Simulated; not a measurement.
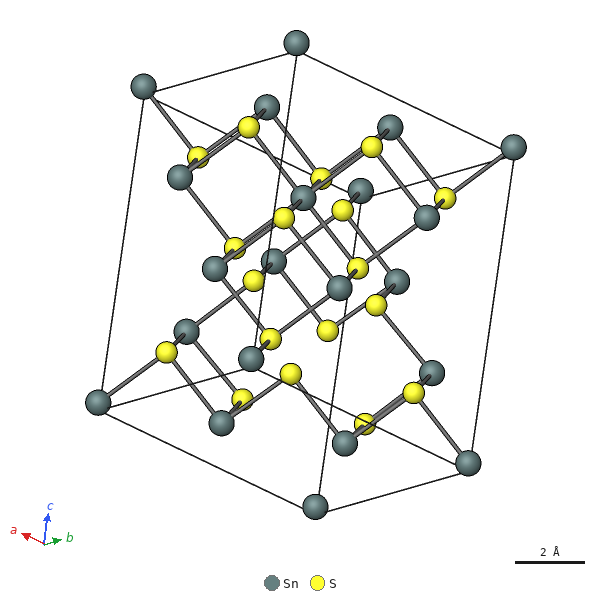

The image is a ball-and-stick drawing of a crystal, viewed from a general direction. One supercell is framed, with atoms on its boundary repeated. The host is SnS₂, in a cell of 27 sites, and the cell is neutral.

### What defect is present?

A tin vacancy. Around the empty site lie six S at about 2.5 to 2.6 Å.

Results below were computed with DFT PBE, scalar-relativistic, plane waves, PAW; the settings were plane-wave cutoff 420 eV, a 2×2×2 mesh of k-points, Gaussian smearing of 0.01 eV, collinear spins.

### Does the defect carry a magnetic moment?

Yes, a net moment of 4.0 μB per cell in this solution, though bands are partly filled on the k-mesh, so it needn't be a moment of the defect.

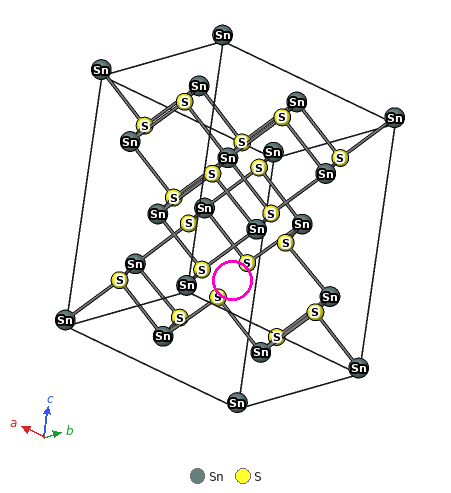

The same cell with a ring at the defect's site.

The atoms were relaxed in the host's cell with the program, DFT PBE, scalar-relativistic, plane waves, PAW.

A run of the PBE relaxation behind this (26 atoms in its input) needed 41 s of wall time on 4 threads of Intel Xeon 6975P-C (Granite Rapids), with a peak memory of 2.3 GiB. The machine was shared with other jobs. The program was a development build.
